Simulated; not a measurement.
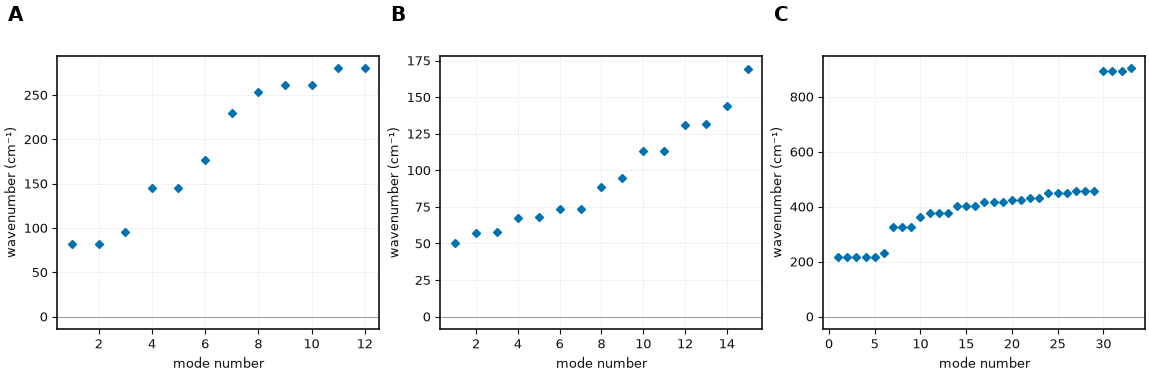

Each panel shows the zone-centre optical phonon frequencies (the three acoustic modes are left out) for one of these solids: BaAs₂Ru₂, I4/mmm (No. 139), 20.7 Å³/atom; Bi₂Pd, C2/m (No. 12), 24.8 Å³/atom; MgO₂, Pa-3 (No. 205), 9.5 Å³/atom.

How it was computed, with an electronic-structure code: harmonic phonon frequencies at the zone centre with atoms at rest in the given cell, without the long-range term of polar modes, the three translations left out, imaginary frequencies are negative; plane waves with PAW datasets, Γ-centred k mesh. Level: PBEsol, no spin polarisation.

Question: Which panel belongs to which solid?

Answer: A is BaAs₂Ru₂ (modes from 81.4 to 280.2 cm⁻¹); B is Bi₂Pd (modes from 50.0 to 169.4 cm⁻¹); C is MgO₂ (modes from 216.1 to 903.8 cm⁻¹).

For BaAs₂Ru₂, limits of the calculation: metal sensitive to the k mesh.

For Bi₂Pd, limits of the calculation: metal sensitive to the k mesh.

Time and hardware: 3 timed runs behind this (PBEsol phonon) took 2.1 to 20 min of wall time each, on 2 to 4 threads of Arm Neoverse V1 or Arm Neoverse V2. The hosts were shared, and the program was a development build.
